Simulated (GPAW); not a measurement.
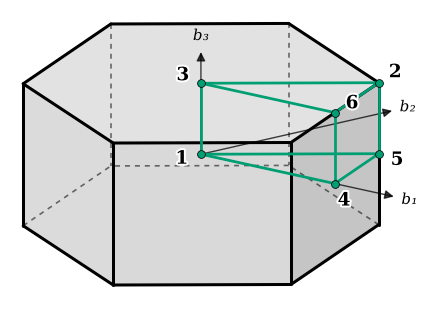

For VS, an entry of the Crystallography Open Database, as set up for an electronic-structure calculation: the first Brillouin zone of a primitive hexagonal lattice (hP; extended symbol hP2) is drawn with its special points numbered. Geometry calculated from the standardised cell; symmetry tolerance 0.002 Å.

a = 3.340 Å, b = 3.340 Å, c = 5.785 Å, α = 90.00°, β = 90.00°, γ = 120.00°.

Labels and path follow the convention of Hinuma et al. (2017), as computed by seekpath; the arrows show the directions of the reciprocal primitive vectors b₁, b₂, b₃, in which coordinates are given.

Give the label and coordinates of each numbered point.

Answer.
| no. | label | coordinates |
| --- | --- | --- |
| 1 | Γ | (0, 0, 0) |
| 2 | H | (1/3, 1/3, 1/2) |
| 3 | A | (0, 0, 1/2) |
| 4 | M | (1/2, 0, 0) |
| 5 | K | (1/3, 1/3, 0) |
| 6 | L | (1/2, 0, 1/2) |

The PBE single point behind this (4 atoms in its input) took 4.1 min of wall time on one thread of Arm Neoverse V2. The host was shared with other jobs.
